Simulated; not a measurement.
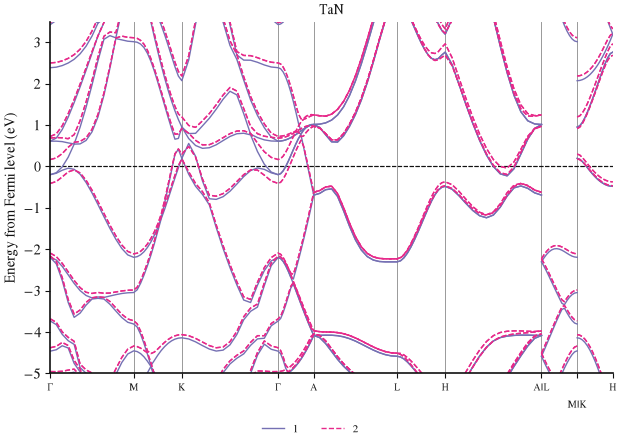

Band structures of NiAs-type TaN, space group P6_3/mmc, 4 atoms in the cell (a = 2.922 Å, c = 5.917 Å (hexagonal axes)), by two methods on the same cell. Each is counted from its own Fermi level.

Question: Which curve is which? The methods: r2SCAN+SOC, r2SCAN.

Answer: 1 is r2SCAN; 2 is r2SCAN+SOC. r2SCAN gives a metal and r2SCAN+SOC gives a metal. Spin-orbit coupling splits levels that are degenerate without it.

Settings. r2SCAN: built-in PAW, no spin polarisation, no spin-orbit coupling, 10×10×5 k mesh, 500 eV cutoff, Fermi-Dirac smearing of 0.05 eV. r2SCAN+SOC: built-in PAW, spin-orbit coupling, no magnetisation, 7×7×4 k mesh, 500 eV cutoff, Fermi-Dirac smearing of 0.05 eV.

Bands are joined in order of energy. The cell is at −6 GPa in r2SCAN+SOC and −6 GPa in r2SCAN. The PAW data sets were made with another functional. The usual form of TaN is the ε phase (P-62m).

Wall-clock times with 4 atoms in the input: r2SCAN band structure, 7.3 s; r2SCAN band structure with spin-orbit coupling, 65 s. They ran on one thread of Intel Xeon at 2.3 GHz. This isn't a like-for-like benchmark. The hosts were shared, so the times are rough. The program was a development build.
